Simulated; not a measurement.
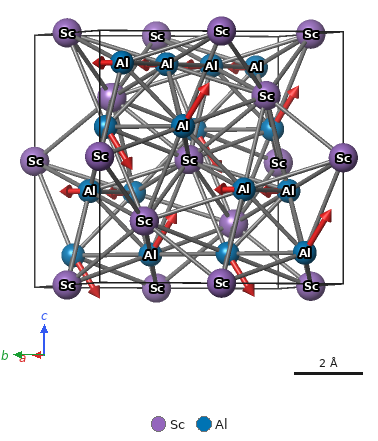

The lowest optical mode of a crystal of ScAl₂, space group Fd-3m (No. 227), at the zone centre. The red arrows give the relative displacements of the atoms. A ball-and-stick model of the conventional cell (4 times the calculation's cell), seen from a free direction. Lengths and directions refer to the drawn axes.

All numbers below come from an electronic-structure code, DFT LDA, scalar-relativistic, plane waves, PAW. Set-up: plane-wave cutoff 420 eV; k-point mesh 8 × 8 × 8; occupations fermi dirac; smearing width 0.15 eV; no spin polarisation.

The frequencies depend somewhat on the k-mesh and the smearing.

Is the structure stable against all modes at this point?

Yes: this softest mode has a real frequency, and so have all others here. That speaks for this wave vector alone: the rest of the zone isn't judged here. This is the T₂u mode (triply degenerate; one member of the set is drawn) at 160 cm⁻¹, the lowest optical level, silent by symmetry (neither infrared- nor Raman-active). The Sc atoms stay at rest; atoms of one kind move against one another, with no net shift of their sublattice.

Cost: the LDA phonon run behind this took 68 s of wall time on 2 threads of Intel Xeon Platinum 8259CL (Skylake/Cascade Lake), with a peak memory of 1.6 GiB. Command: `dft run input.yaml --threads 2 --pin off --max-ram 6144MiB --backend cpu --events-out ev --progress --plain --runs-dir out`. The host was shared with other jobs. The program was a development build.
